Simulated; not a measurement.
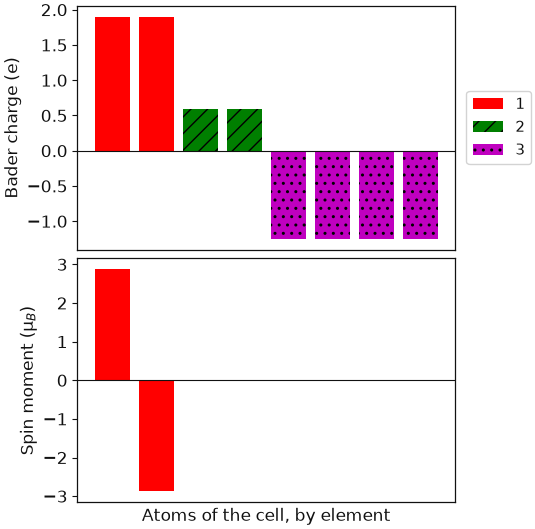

Bader charges of the atoms (positive: electrons lost), with their spin moments below.

Structure: CrCuO2, space group R-3m (No. 166), 8 atoms in the cell, a database entry, rescaled.

Method: DFT with r2SCAN, PAW plane waves, Ueff = 3.3 eV on Cr d, spin-polarised, 7×7×4 k mesh, 500 eV cutoff, Methfessel-Paxton smearing of 0.097 eV.

Which number is which element?

1 is Cr; 2 is Cu; 3 is O. The Bader charges are Cr +1.90 e, Cu +0.59 e and O −1.25 e.

The run behind this (8 atoms in its input) took 7.8 min (wall time) on one thread (processor not recorded). The program was a development build.
